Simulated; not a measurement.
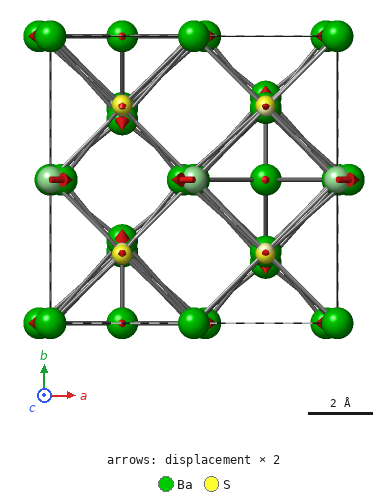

A relaxation of a defect cell of composition Ba₉S₈. The starting structure is drawn faded, the final one solid; red arrows show the displacements, 2 times their true length.

A ball-and-stick model of the conventional cell (2 times the calculation's cell) (origin shifted), seen along the c axis. Lengths and directions refer to the drawn axes.

Case: Ba interstitial, charge +0, atoms relaxed.

Method: DFT PBE, scalar-relativistic, plane waves, PAW. Settings: plane-wave cutoff 420 eV; k-point mesh 2 × 2 × 2; occupations gaussian; smearing width 0.02 eV; no spin polarisation; atoms relaxed in a fixed cell; force threshold 0.02 eV/Å; at most 60 steps.

Question: What happened in the run?

Answer: The largest moves, 0.44 Å, are those of Ba atoms. By element the largest moves are Ba 0.44 Å, S 0.12 Å. The cell doesn't change. Near-neighbour distances that change, for instance: Ba–Ba 2.706 → 3.225 Å, Ba–Ba 2.748 → 3.224 Å, Ba–Ba 2.827 → 3.223 Å, Ba–Ba 2.859 → 3.224 Å. Among the angles between lasting bonds that change: S–Ba–S 180.0° → 166.9°, Ba–S–Ba 90.0° → 77.5°, Ba–S–Ba 90.0° → 77.5°. Over 4 accepted moves (5 points after the start) the energy falls by 2.816 eV per cell of the calculation. The largest force component goes from 2.8 to 0.013 eV/Å. The line search rejected the trial step at point 4 of the run, counted from 0. Cost: 33 s on 4 threads of Intel(R) Xeon(R) Platinum 8488C (Sapphire Rapids), on a shared host, peak memory 1.6 GiB.
